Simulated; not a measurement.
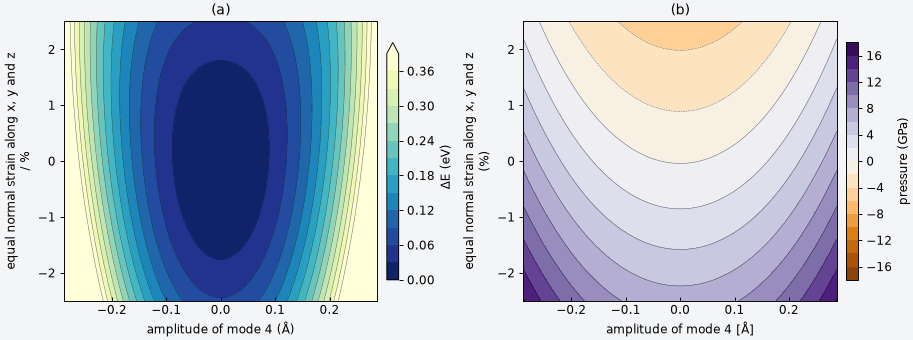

InAs (Fm-3m, No. 225; 2 atoms in the cell). 
- The energy is mapped over a normal mode and a strain (zone-centre modes of the 2-atom cell of this scan) (x, y and z along the cube axes).
- First axis: amplitude of mode 4 (126 cm⁻¹), largest displacement in the unstrained cell. Second axis: equal normal strain along x, y and z.
- Nothing is relaxed (the pattern is fixed in fractional coordinates).
- The scan uses a 7 × 7 grid; 28 points were computed and 21 follow by symmetry.
- Points are written as (first, second).
- Energies: eV per cell, counted from the lowest grid point.
- Level of theory: DFT LDA, scalar-relativistic, plane waves, PAW. Settings: cutoff 420 eV, k-mesh 14×14×14, gaussian smearing 0.15 eV, no spin polarisation.

Panel (a) is the energy; panel (b) is the computed pressure, in GPa.

Drawn: filled contours, one colour for all values above the top of the scale. Between grid points the surface is interpolated.

**How does the pressure vary over the map, and what is it at the lowest grid point?**

It runs from −4.8 GPa at (0.000 Å, 2.50 %) to 16.2 GPa at (−0.288 Å, −2.50 %). At the lowest grid point, (0.000 Å, 0.00 %), it is −0.1 GPa.

PAW datasets: the set soft_1.

Run time: the run behind this (2 atoms in its input) took 13 min (wall time) on one thread of Arm Neoverse N1. The command was `dft run input.yaml --threads 1 --pin off --max-ram 2048MiB --backend cpu --events-out ev --progress --plain --runs-dir out`. The host was shared with other jobs. The program was a development build.
